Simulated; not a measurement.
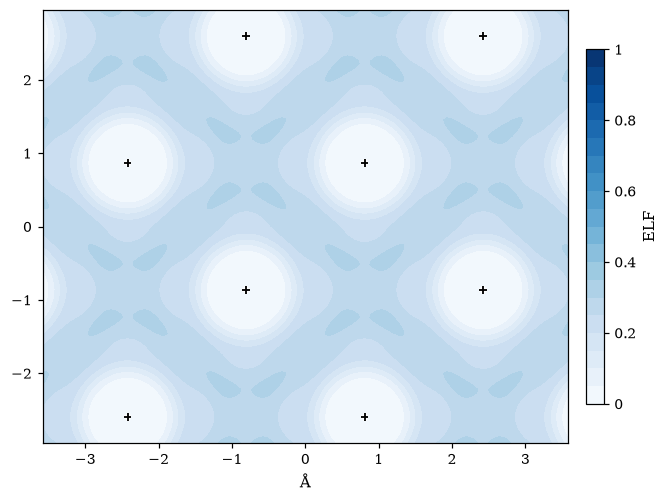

The electron localisation function on a plane through atoms (crosses mark nuclei in the plane).

Method: DFT PBEsol, scalar-relativistic, plane waves, PAW.

Candidates:
A. Zn, a = 3.23 Å, b = 3.23 Å, c = 4.37 Å, α = 90.00°, β = 90.00°, γ = 120.00°. Space group R-3m; a cell that goes back to a database of computed crystals (as listed there, or changed since), not necessarily the ambient phase; computed pressure about 27 GPa in this cell.
B. Ti (slab), a = 3.21 Å, b = 3.21 Å, c = 20.11 Å, α = 90.00°, β = 90.00°, γ = 90.00°. Not relaxed (largest force 0.6 eV/Å); computed without spin polarisation.

Question: Which system is this?

Answer: Candidate A: Zn on the (011̄) plane of the conventional cell, which holds Zn. Zn–Zn (2.37 Å): the ELF is about 0.30 at the midpoint (no localised pair shows between them).

Run times: of two timed runs behind this (PBEsol single point), the shorter needed 3.1 s of wall time and the longer 7.8 s, on one thread of AMD EPYC 9R14 (Zen 4) or AMD EPYC 9R45 (Zen 5). The hosts were shared, so the times are rough. The program was a development build.
